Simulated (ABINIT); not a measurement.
# YAs (Fm-3m) in ABINIT: reference runs

Aim: a first look at YAs with PBE, on the cell as given and on a disturbed one.

Program: ABINIT 10.8.3 (patched build). These are calculated values, not measurements. Logs are shortened: lines on timing, memory, paths and dates and some standing lists are left out, and cuts for length are marked. The log counts tension as positive stress, the text compression.

## Step 1: Starting point

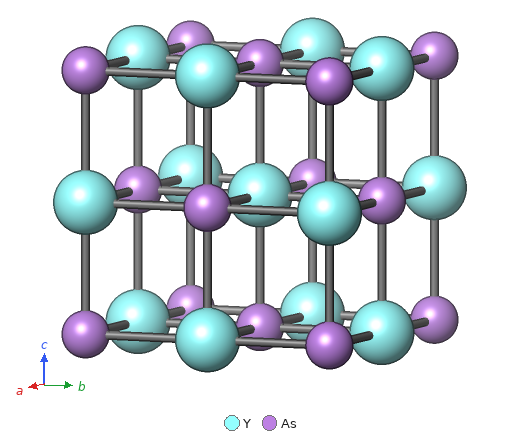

The structure, seen slightly off an axis (yttrium teal, arsenic purple).

## Step 2: Single point, PBE

The input, run.abi:

```
pp_dirpath "./"
pseudos "Y.GGA_PBE-JTH.xml, As.GGA_PBE-JTH.xml"

acell 7.763543694 7.763543694 7.763543694
rprim
     0.0000000000     0.7071067812     0.7071067812
     0.7071067812     0.0000000000     0.7071067812
     0.7071067812     0.7071067812     0.0000000000
ntypat 2
znucl 39 33
natom 2
typat 1 2
xred
     0.5000000000     0.5000000000     0.5000000000
     0.0000000000     0.0000000000     0.0000000000

ecut 435.382180 eV
pawecutdg 32.0

kptopt 1
ngkpt 8 8 8
nshiftk 1
shiftk 0.0 0.0 0.0

ixc 11

nband 17
occopt 3
tsmear 0.00183747

nstep 100
tolvrs 1.0e-9

iomode 3
prtwf 0
prtden 0
prteig 0
prtebands 0
enunit 1
```

Potentials or basis: JTH PAW PBE v2.0.

The run is started by

```bash
> abinit run.abi > log 2>&1
```

run.abo:

```text
.Version 10.8.3 of ABINIT
 Symmetries : space group Fm -3 m (#225); Bravais cF (face-center cubic)
================================================================================
 Values of the parameters that define the memory need of the present run
     intxc =       0    ionmov =       0      iscf =      17    lmnmax =      18
     lnmax =       6     mgfft =      30  mpssoang =       3    mqgrid =    3001
     natom =       2  nloc_mem =       2    nspden =       1   nspinor =       1
    nsppol =       1      nsym =      48    n1xccc =       1    ntypat =       2
    occopt =       3   xclevel =       2
       mpw =        1036          nfft =       27000          nkpt =          29
 PAW method is used; the additional fine FFT grid is defined by:
   mgfftf=        40    nfftf =     64000
================================================================================
================================================================================

--------------------------------------------------------------------------------
------------- Echo of variables that govern the present computation ------------
--------------------------------------------------------------------------------
 -outvars: echo values of preprocessed input variables --------
            acell      7.7635436940E+00  7.7635436940E+00  7.7635436940E+00 Bohr
              amu      8.89058500E+01  7.49215900E+01
             ecut      1.60000000E+01 Hartree
           enunit           1
              ixc          11
         kptrlatt        8    0    0      0    8    0      0    0    8
          kptrlen      6.21083496E+01
            natom           2
            nband          17
            ngfft          30      30      30
          ngfftdg          40      40      40
             nkpt          29
            nstep         100
             nsym          48
           ntypat           2
           occopt           3
        pawecutdg      3.20000000E+01 Hartree
         pawxcdev           0
           prtden           0
        prtebands           0
           prteig           0
            prtwf           0
            rprim      0.0000000000E+00  7.0710678120E-01  7.0710678120E-01
                       7.0710678120E-01  0.0000000000E+00  7.0710678120E-01
                       7.0710678120E-01  7.0710678120E-01  0.0000000000E+00
          spgroup         225
           tolvrs      1.00000000E-09
           tsmear      1.83747000E-03 Hartree
            typat      1  2
           useylm           1
           xangst      2.9049999981E+00  2.9049999981E+00  2.9049999981E+00
                       0.0000000000E+00  0.0000000000E+00  0.0000000000E+00
            xcart      5.4896543922E+00  5.4896543922E+00  5.4896543922E+00
                       0.0000000000E+00  0.0000000000E+00  0.0000000000E+00
             xred      5.0000000000E-01  5.0000000000E-01  5.0000000000E-01
                       0.0000000000E+00  0.0000000000E+00  0.0000000000E+00
            znucl       39.00000   33.00000

[... 127 lines left out ...]
    1       0.000000000000      0.000000000000      0.000000000000
    2       0.000000000000      0.000000000000      0.000000000000

 cartesian coordinates (angstrom) at end:
    1      2.90499999809908     2.90499999809908     2.90499999809908
    2      0.00000000000000     0.00000000000000     0.00000000000000

 cartesian forces (hartree/bohr) at end:
    1     -0.00000000000000    -0.00000000000000    -0.00000000000000
    2     -0.00000000000000    -0.00000000000000    -0.00000000000000
 frms,max,avg= 0.0000000E+00 0.0000000E+00   0.000E+00  0.000E+00  0.000E+00 h/b

 cartesian forces (eV/Angstrom) at end:
    1     -0.00000000000000    -0.00000000000000    -0.00000000000000
    2     -0.00000000000000    -0.00000000000000    -0.00000000000000
 frms,max,avg= 0.0000000E+00 0.0000000E+00   0.000E+00  0.000E+00  0.000E+00 e/A
 length scales=  7.763543694000  7.763543694000  7.763543694000 bohr
              =  4.108290395927  4.108290395927  4.108290395927 angstroms
 Fermi (or HOMO) energy (eV) =   7.31559   Average Vxc (eV)= -10.00165
 Eigenvalues (   eV  ) for nkpt=  29  k points:
 kpt#   1, nband= 17, wtk=  0.00195, kpt=  0.0000  0.0000  0.0000 (reduced coord)
 -34.99573  -26.99046  -26.99046  -26.97715  -26.97715  -26.97715  -14.93582  -14.93582
 -14.93582   -3.52072    7.90630    7.90630    7.90630    8.83376    8.83376    8.83376
   9.58035
 prteigrs : prtvol=0 or 1, do not print more k-points.

--- !EnergyTerms
iteration_state     : {dtset: 1, }
comment             : Components of total free energy in Hartree
kinetic             :  1.47751342666897E+01
hartree             :  4.14202406263500E+01
xc                  : -1.01563850793993E+01
Ewald energy        : -8.86200656100795E+01
psp_core            :  3.02673339544324E+00
local_psp           : -1.21382327886809E+02
PAW spherical_terms :  8.23939610655703E+00
internal            : -1.52697274181248E+02
'-kT*entropy'       : -8.61243574877212E-05
total_energy        : -1.52697360305606E+02
total_energy_eV     : -4.15510685001756E+03
...

--- !EnergyTermsDC
iteration_state     : {dtset: 1, }
comment             : '"Double-counting" decomposition of free energy'
band_energy         : -1.48112369265391E+01
Ewald energy        : -8.86200656100795E+01
psp_core            :  3.02673339544324E+00
xc_dc               : -4.12428678076497E+01
PAW spherical_terms : -1.10498359954303E+01
internal            : -1.52697272944255E+02
'-kT*entropy'       : -8.61243574877212E-05
total_energy_dc     : -1.52697359068613E+02
total_energy_dc_eV  : -4.15510681635728E+03
...

--- !EnergyTermsWithPAWCore
iteration_state     : {dtset: 1, }
comment             : 'Components of total free energy, including PAW core contributions'
Total energy        : -5.64645422358925E+03
Total energy DC     : -5.64645422235226E+03
Total energy (eV)   : -1.53647846798338E+05
Total energy DC (eV): -1.53647846764678E+05
...

 Cartesian components of stress tensor (hartree/bohr^3)
  sigma(1 1)= -1.84775876E-05  sigma(3 2)=  0.00000000E+00
  sigma(2 2)= -1.84775876E-05  sigma(3 1)=  0.00000000E+00
  sigma(3 3)= -1.84775876E-05  sigma(2 1)=  0.00000000E+00

-Cartesian components of stress tensor (GPa)         [Pressure=  5.4363E-01 GPa]
- sigma(1 1)= -5.43629395E-01  sigma(3 2)=  0.00000000E+00
- sigma(2 2)= -5.43629395E-01  sigma(3 1)=  0.00000000E+00
- sigma(3 3)= -5.43629395E-01  sigma(2 1)=  0.00000000E+00

== END DATASET(S) ==============================================================
================================================================================

 -outvars: echo values of variables after computation  --------
            acell      7.7635436940E+00  7.7635436940E+00  7.7635436940E+00 Bohr
           etotal     -1.5269735907E+02
            fcart     -0.0000000000E+00 -0.0000000000E+00 -0.0000000000E+00
                      -0.0000000000E+00 -0.0000000000E+00 -0.0000000000E+00
            rprim      0.0000000000E+00  7.0710678120E-01  7.0710678120E-01
                       7.0710678120E-01  0.0000000000E+00  7.0710678120E-01
                       7.0710678120E-01  7.0710678120E-01  0.0000000000E+00
           strten     -1.8477587575E-05 -1.8477587575E-05 -1.8477587575E-05
                       0.0000000000E+00  0.0000000000E+00  0.0000000000E+00
           xangst      2.9049999981E+00  2.9049999981E+00  2.9049999981E+00
                       0.0000000000E+00  0.0000000000E+00  0.0000000000E+00
             xred      5.0000000000E-01  5.0000000000E-01  5.0000000000E-01
                       0.0000000000E+00  0.0000000000E+00  0.0000000000E+00
 Calculation completed.
```

Wall time 20 s (1 thread of Arm Neoverse V1, shared host); peak memory 0.11 GiB.

Results:

| Property | Result |
| --- | --- |
| Free energy | -4155.1068 eV |
| Pressure | 0.5 GPa |
| Band gap on the k mesh | none (metal or under the smearing width) |
| Valence electrons inside the program's atomic spheres | Y 8.03; As 12.77 |

## Step 3: Single point, PBE

The input, run.py:

```python
import json, os
import numpy as np
from ase.units import GPa
from ase.calculators.abinit import Abinit, AbinitProfile
from ase import Atoms

atoms = Atoms(['Y', 'As'],
              cell=[[0.0, 2.905, 2.905], [2.905, 0.0, 2.905], [2.905, 2.905, 0.0]],
              scaled_positions=[[0.5, 0.5, 0.5], [0.0, 0.0, 0.0]],
              pbc=True)

profile = AbinitProfile(command='abinit', pp_paths=[os.path.abspath('pseudos')])
params = dict(
    pps='pawxml', xc='PBE',
    ecut=435.3822,
    pawecutdg=870.7644,
    kptopt=1,
    ngkpt=[8, 8, 8],
    nshiftk=1,
    shiftk=[0.0, 0.0, 0.0],
    ixc=11,
    nband=17,
    occopt=3,
    tsmear=0.05,
    nstep=100,
    tolvrs=1e-09,
    prtwf=0,
    prtden=0,
)

atoms.calc = Abinit(profile=profile, directory='run', **params)
energy = atoms.get_potential_energy()
forces = atoms.get_forces()
stress = atoms.get_stress()
print(f'energy {energy:.6f} eV')
print('forces (eV/A)')
print(np.round(forces, 5))
print('stress (GPa, Voigt, tension positive)', np.round(stress / GPa, 4))
json.dump(dict(energy=energy, forces=forces.tolist(), stress=stress.tolist(), cell=atoms.cell.tolist(), frac=atoms.get_scaled_positions(wrap=False).tolist()), open('results.json', 'w'))
```

Potentials or basis: JTH PAW PBE v2.0.

The run is started by

```bash
> python run.py
```

It took 20 s on 1 thread of Arm Neoverse V1, shared host; peak memory 0.11 GiB.

The run converged. Its results:

* Free energy: -4155.1068 eV
* Pressure: 0.5 GPa
* Band gap on the k mesh: none (metal or under the smearing width)
* Valence electrons inside the program's atomic spheres: Y 8.03; As 12.77

Levels at points of the mesh, in eV from the Fermi level:
| k point | band 11 | band 12 | band 13 | band 14 | band 15 | band 16 |
| --- | --- | --- | --- | --- | --- | --- |
| (0.00, 0.00, 0.00) | 0.59 | 0.59 | 0.59 | 1.52 | 1.52 | 1.52 |
| (0.50, 0.00, 0.00) | -4.19 | -1.89 | -1.89 | 3.82 | 3.82 | 3.83 |
| (0.50, 0.50, 0.00) | -2.67 | -0.62 | -0.62 | -0.31 | 3.28 | 4.32 |

## Step 4: Single point, PBE (atoms moved at random, drawn with an rms of 0.05 Å)

The input, run.abi:

```
# Pseudopotentials
pp_dirpath "./"
pseudos "Y.GGA_PBE-JTH.xml, As.GGA_PBE-JTH.xml"

# Structure
acell 7.763543694 7.763543694 7.763543694
rprim
     0.0000000000     0.7071067812     0.7071067812
     0.7071067812     0.0000000000     0.7071067812
     0.7071067812     0.7071067812     0.0000000000
ntypat 2
znucl 39 33
natom 2
typat 1 2
xcart
     2.9197341600     2.9302328300     2.9219593900
     0.0013217750     0.0208782350     0.0324895200 Angstrom
chkprim 0
chksymtnons 0
tolsym 1.0e-6

# Plane-wave basis
ecut 16.0
pawecutdg 32.0

# k points
kptopt 1
ngkpt 8 8 8
nshiftk 1
shiftk 0.0 0.0 0.0

# Exchange and correlation
ixc 11

# Bands and occupations
nband 17
occopt 3
tsmear 0.05 eV

# SCF cycle
nstep 100
tolvrs 1.0e-9

# Output
iomode 3
prtwf 0
prtden 0
prteig 0
prtebands 0
```

Potentials or basis: JTH PAW PBE v2.0.

The run is started by

```bash
> abinit run.abi > log 2>&1
```

run.abo:

```text
.Version 10.8.3 of ABINIT
 Symmetries : space group P1 (#  1); Bravais aP (primitive triclinic)
================================================================================
 Values of the parameters that define the memory need of the present run
     intxc =       0    ionmov =       0      iscf =      17    lmnmax =      18
     lnmax =       6     mgfft =      30  mpssoang =       3    mqgrid =    3001
     natom =       2  nloc_mem =       2    nspden =       1   nspinor =       1
    nsppol =       1      nsym =       1    n1xccc =       1    ntypat =       2
    occopt =       3   xclevel =       2
       mpw =        1036          nfft =       27000          nkpt =         260
 PAW method is used; the additional fine FFT grid is defined by:
   mgfftf=        40    nfftf =     64000
================================================================================
================================================================================

--------------------------------------------------------------------------------
------------- Echo of variables that govern the present computation ------------
--------------------------------------------------------------------------------
 -outvars: echo values of preprocessed input variables --------
            acell      7.7635436940E+00  7.7635436940E+00  7.7635436940E+00 Bohr
              amu      8.89058500E+01  7.49215900E+01
          chkprim           0
      chksymtnons           0
             ecut      1.60000000E+01 Hartree
                       outvar_i_n : Printing only first  50 k-points.
              ixc          11
                       outvar_i_n : Printing only first  50 k-points.
         kptrlatt        8    0    0      0    8    0      0    0    8
          kptrlen      6.21083496E+01
            natom           2
            nband          17
            ngfft          30      30      30
          ngfftdg          40      40      40
             nkpt         260
            nstep         100
             nsym           1
           ntypat           2
                       prtocc : prtvol=0, do not print more k-points.
           occopt           3
        pawecutdg      3.20000000E+01 Hartree
         pawxcdev           0
           prtden           0
        prtebands           0
           prteig           0
            prtwf           0
            rprim      0.0000000000E+00  7.0710678120E-01  7.0710678120E-01
                       7.0710678120E-01  0.0000000000E+00  7.0710678120E-01
[... 163 lines left out ...]
  -1.28607   -0.99187   -0.99187   -0.99139   -0.99138   -0.99138   -0.54888   -0.54888
  -0.54888   -0.12938    0.29032    0.29037    0.29041    0.32464    0.32479    0.32489
   0.35222
      occupation numbers for kpt#   1
   2.00000    2.00000    2.00000    2.00000    2.00000    2.00000    2.00000    2.00000
   2.00000    2.00000    0.00002    0.00002    0.00002    0.00000    0.00000    0.00000
   0.00000
 prteigrs : prtvol=0 or 1, do not print more k-points.

--- !EnergyTerms
iteration_state     : {dtset: 1, }
comment             : Components of total free energy in Hartree
kinetic             :  1.47753444929349E+01
hartree             :  4.14219274010727E+01
xc                  : -1.01564581739381E+01
Ewald energy        : -8.86184244786813E+01
psp_core            :  3.02673339544324E+00
local_psp           : -1.21385820796685E+02
PAW spherical_terms :  8.23947062945090E+00
internal            : -1.52697227530403E+02
'-kT*entropy'       : -8.71472317165632E-05
total_energy        : -1.52697314677634E+02
total_energy_eV     : -4.15510560841721E+03
...

--- !EnergyTermsDC
iteration_state     : {dtset: 1, }
comment             : '"Double-counting" decomposition of free energy'
band_energy         : -1.48111598588867E+01
Ewald energy        : -8.86184244786813E+01
psp_core            :  3.02673339544324E+00
xc_dc               : -4.12445335557432E+01
PAW spherical_terms : -1.10498492142244E+01
internal            : -1.52697233712092E+02
'-kT*entropy'       : -8.71472317165632E-05
total_energy_dc     : -1.52697320859324E+02
total_energy_dc_eV  : -4.15510577662955E+03
...

--- !EnergyTermsWithPAWCore
iteration_state     : {dtset: 1, }
comment             : 'Components of total free energy, including PAW core contributions'
Total energy        : -5.64645417796128E+03
Total energy DC     : -5.64645418414297E+03
Total energy (eV)   : -1.53647845556737E+05
Total energy DC (eV): -1.53647845724950E+05
...

 Cartesian components of stress tensor (hartree/bohr^3)
  sigma(1 1)= -1.87042826E-05  sigma(3 2)=  7.93273460E-08
  sigma(2 2)= -1.80992749E-05  sigma(3 1)= -2.36516598E-07
  sigma(3 3)= -1.87088496E-05  sigma(2 1)=  6.76871544E-08

-Cartesian components of stress tensor (GPa)         [Pressure=  5.4441E-01 GPa]
- sigma(1 1)= -5.50298993E-01  sigma(3 2)=  2.33389110E-03
- sigma(2 2)= -5.32499052E-01  sigma(3 1)= -6.95855855E-03
- sigma(3 3)= -5.50433360E-01  sigma(2 1)=  1.99142484E-03

== END DATASET(S) ==============================================================
================================================================================

 -outvars: echo values of variables after computation  --------
            acell      7.7635436940E+00  7.7635436940E+00  7.7635436940E+00 Bohr
           etotal     -1.5269732086E+02
            fcart     -1.3125231181E-03 -4.2235145945E-04  1.4993515465E-03
                       1.3125231181E-03  4.2235145945E-04 -1.4993515465E-03
            rprim      0.0000000000E+00  7.0710678120E-01  7.0710678120E-01
                       7.0710678120E-01  0.0000000000E+00  7.0710678120E-01
                       7.0710678120E-01  7.0710678120E-01  0.0000000000E+00
           strten     -1.8704282595E-05 -1.8099274886E-05 -1.8708849649E-05
                       7.9327346038E-08 -2.3651659772E-07  6.7687154408E-08
           xangst      2.9197341600E+00  2.9302328300E+00  2.9219593900E+00
                       1.3217750000E-03  2.0878235000E-02  3.2489520000E-02
             xred      5.0472600033E-01  5.0111200033E-01  5.0396000033E-01
                       8.9580000059E-03  2.2260000015E-03 -1.7710000012E-03
 Calculation completed.
```

It took 2.4 min on 1 thread of Arm Neoverse V1, shared host; peak memory 0.23 GiB.

Results:

```yaml
Free_energy: -4155.1058 eV
Pressure: 0.5 GPa
Largest_force: 0.105 eV/Å
Band_gap_on_the_k_mesh: none (metal or under the smearing width)
Valence_electrons_inside_the_program's_atomic_spheres: Y 8.05; As 12.75
```

Forces on the atoms (eV/Å):
```
Y   -0.067 -0.022  0.077
As   0.067  0.022 -0.077
```
